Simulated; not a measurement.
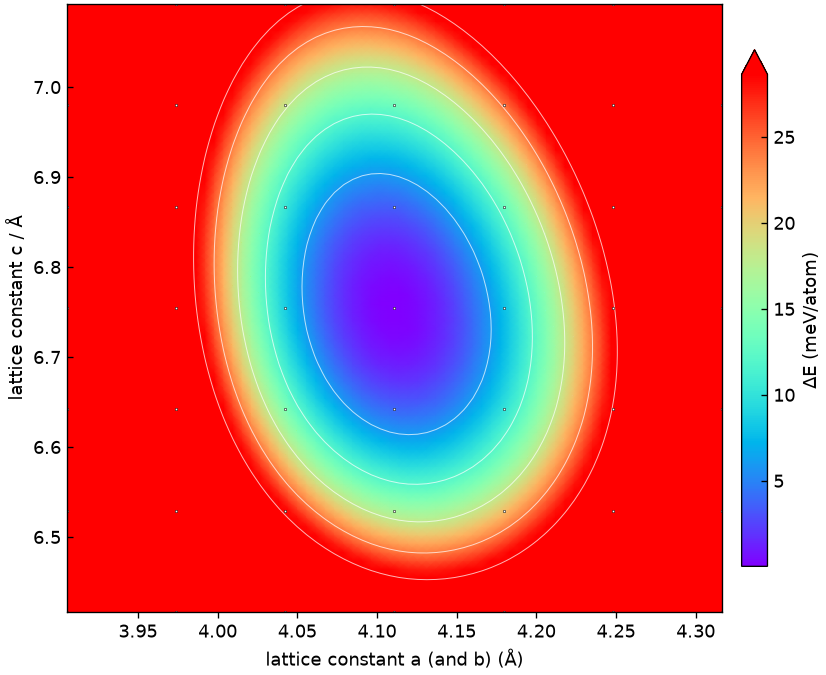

InP (P6_3mc, No. 186; 4 atoms in the cell). 
- The energy is mapped over the lattice constants a and c of the conventional cell.
- Coordinates scanned: (1) lattice constant a (and b); (2) lattice constant c.
- Nothing is relaxed (fractional coordinates fixed).
- The grid has 7 × 7 points.
- All energies are given in meV/atom relative to the lowest grid point.
- The band gap closes in part of the range.
- The calculation used DFT LDA, scalar-relativistic, plane waves, PAW. Settings: cutoff 420 eV, k-mesh 9×9×4 in the order of the run's cell vectors, gaussian smearing 0.05 eV, no spin polarisation.

In the figure: a smooth colour map with a few white contour lines, dots at the grid points, one colour for all values above the top of the scale. Between grid points the surface is interpolated.

**Estimate the position of the minimum and the force constants in these coordinates.**

The interpolated minimum is at lattice constant a (and b) ≈ 4.111 Å, lattice constant c ≈ 6.754 Å. The curvatures there are about 14 eV/Å² and 2.3 eV/Å², with a cross term of about 0.92 eV/Å² (per cell of 4 atoms). Round the minimum the valley is somewhat tilted: raising lattice constant a (and b) shifts the best value of lattice constant c downwards (coupling k₁₂/√(k₁₁k₂₂) about 0.2).

PAW datasets: the set soft_1.

Run time: the run behind this (4 atoms in its input) needed 5.4 min of wall time on one thread of AMD EPYC 7R43 (Zen 3). Launch command: `dft run input.yaml --threads 1 --pin off --max-ram 2048MiB --backend cpu --events-out ev --progress --plain --runs-dir out`. The host was shared, so the time is rough. The program was a development build.
